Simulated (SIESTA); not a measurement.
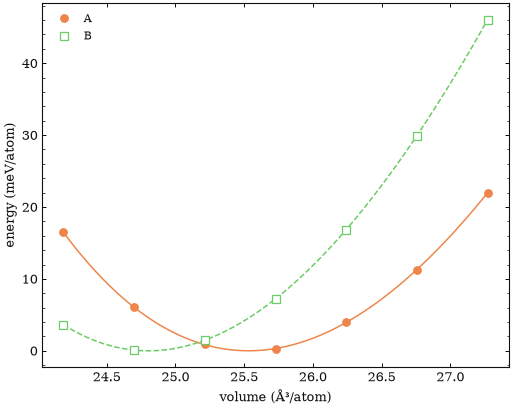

The figure compares two calculations of the energy against volume, each curve from its own zero. The first is for InP, space group P6_3mc (No. 186).

The cell holds 4 atoms.

Computed with SIESTA 5.4.2: DFT in numerical atomic orbitals with pseudopotentials, no spin polarisation; energies at scaled volumes of the given cell, shape and fractions fixed, counted from the fit's minimum, third-order Birch-Murnaghan fit. Level: PBEsol.

k mesh 7×7×4; occupations Fermi–Dirac; smearing width 0.05 eV; potentials PseudoDojo 0.4 standard, converted to PSML, two zetas on semicore shells; program settings basis DZP, mesh cutoff 500 Ry.

In the second, the level changes from PBEsol to LDA.

### Which of A and B is the second calculation, and what did the change do?

B. The equilibrium volume falls from 25.53 to 24.80 Å³/atom (−2.9 %) and the bulk modulus rises from 67.2 to 72.1 GPa (+7.3 %).

For both, limits of the calculation: mulliken charges of long orbitals; the atomic fractions, and in a volume scan the shape, are frozen while scaling, which makes layered, chain and framework solids too stiff.

V0 and the bulk modulus come from third-order Birch–Murnaghan fits.

Wall times with 4 atoms in the input: LDA single point (7 runs), 30 to 38 s each; PBEsol single point (7 runs), 52 to 72 s each; LDA equation of state, 4 min; PBEsol equation of state, 6.8 min. They ran on one thread of AMD EPYC 9R45 (Zen 5) or Intel Xeon 6975P-C (Granite Rapids). This isn't a like-for-like benchmark. The hosts were shared with other jobs.
